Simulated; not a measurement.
**NaVCdO₄: density, localisation and related maps**

Input file:

```
crystal:
  lattice:
    - [3.108298, -4.75753, 0.0]
    - [3.108298, 4.75753, 0.0]
    - [0.0, 0.0, 6.874773]
  atoms:
    - { symbol: Na, position: [0.5, 0.5, 0.5] }
    - { symbol: Na, position: [0.5, 0.5, 0.0] }
    - { symbol: V, position: [0.860159, 0.139841, 0.25] }
    - { symbol: V, position: [0.139841, 0.860159, 0.75] }
    - { symbol: Cd, position: [0.175448, 0.824552, 0.25] }
    - { symbol: Cd, position: [0.824552, 0.175448, 0.75] }
    - { symbol: O, position: [0.805282, 0.746715, 0.75] }
    - { symbol: O, position: [0.253285, 0.194718, 0.75] }
    - { symbol: O, position: [0.248707, 0.751293, 0.955739] }
    - { symbol: O, position: [0.248707, 0.751293, 0.544261] }
    - { symbol: O, position: [0.751293, 0.248707, 0.044261] }
    - { symbol: O, position: [0.751293, 0.248707, 0.455739] }
    - { symbol: O, position: [0.194718, 0.253285, 0.25] }
    - { symbol: O, position: [0.746715, 0.805282, 0.25] }
kpoints:
  mp_grid: { grid: [4, 4, 3] }
scf:
  occupations: { method: fermi_dirac, width: 0.02 }
hamiltonian:
  xc: pbe
  pseudopotentials: { kind: paw_fr }
output:
  forces: true
  stress: true
  populations: true
  efg:
    quadrupole_moments_barn: { Na: 0.104, V: -0.052, O: -0.02558 }
    contact_densities: true
  write_density: true
  write_potential: true
  elf: true
  volumetric_format: npy
magnetization:
  noncollinear: true
  spin_orbit: true
```

Run with:

```sh
dft run input.yaml --threads 1 --pin off --max-ram 2560MiB --backend cpu --events-out ev --progress --plain --runs-dir out
```

Below, planes, directions and counts refer to the conventional cell (a = 6.22 Å, b = 9.52 Å, c = 6.87 Å, α = 90.00°, β = 90.00°, γ = 90.00°).

Space group Cmcm; a structure from a database of computed crystals, not necessarily the ambient phase; not relaxed (largest force 0.8 eV/Å); computed pressure about −3 GPa in this cell.

Computed with DFT, PBE, plane-wave PAW, default files, with spin-orbit coupling.

The density is the valence pseudo-density of a PAW calculation; it isn't the true density close to the nuclei.

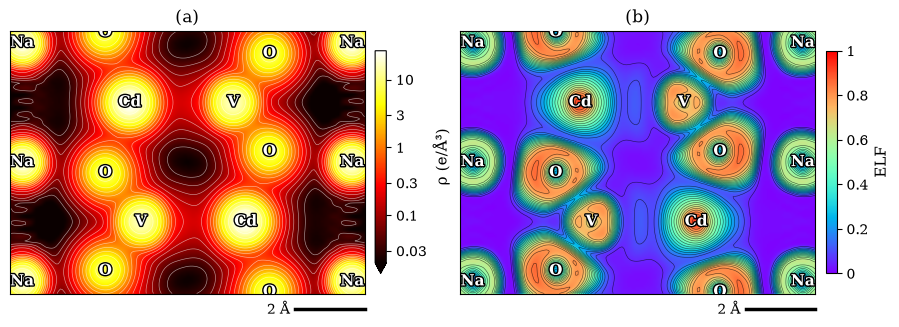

Figure 1. (a) valence charge density (pseudo); (b) electron localisation function on the (100) plane of the conventional cell.

Question: What does the map show?

Answer: Atoms in the plane: Na, V, Cd and O.
V–O (1.75 Å): the density is about 1.2 e/Å³ at the midpoint; the ELF peaks at about 0.80 in the valence shell of O, 0.5 Å from its nucleus, and is about 0.30 at the midpoint: no shared electron pair shows on this line.
Cd–O (2.14 Å): ρ is about 0.56 e/Å³ halfway; the ELF peaks at about 0.80 in the valence shell of O, 0.6 Å from its nucleus, and drops to about 0.10 between the two atoms; no localised pair shows between them.
Na–O (2.41 Å): ρ is about 0.13 e/Å³ halfway; the ELF is about 0.10 at the midpoint (a largely ionic contact).
Between the atoms the lowest density in this plane is 0.01 e/Å³.
The features right at Na, V and Cd lie inside the PAW spheres, where the map follows smoothed inner orbitals and isn't to be read closely.

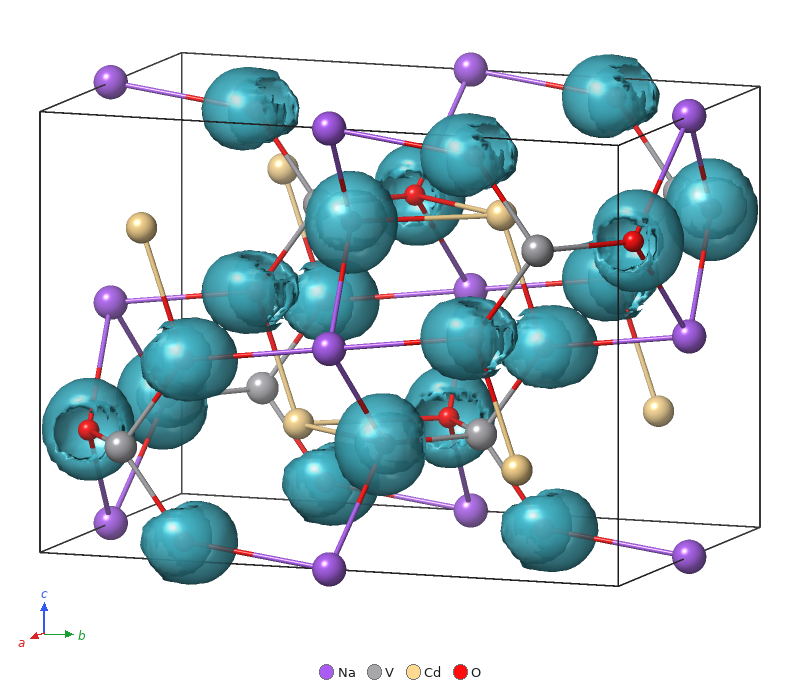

Figure 2. Isosurface of the electron localisation function at 0.8 (cyan), seen slightly off an axis. Core shells and regions of very low density are left out. Sticks mark near contacts.

Question: Identify the bonds, lone pairs and shells in this picture.

Answer: At this value the surface marks out 16 regions wrapped around O (the valence shell of each), counted in one cell of 28 atoms. Regions shared between cells count once.

Question: Does the calculation make it a metal, or give it a gap?

Answer: It is gapped, with a Kohn–Sham gap of 2.6 eV on the k-point mesh, an upper bound to the gap of this method.

The run behind this (14 atoms in its input) took 2.2 min (wall time) on one thread of AMD EPYC 7R13 (Zen 3). The host was shared, and the program was a development build.
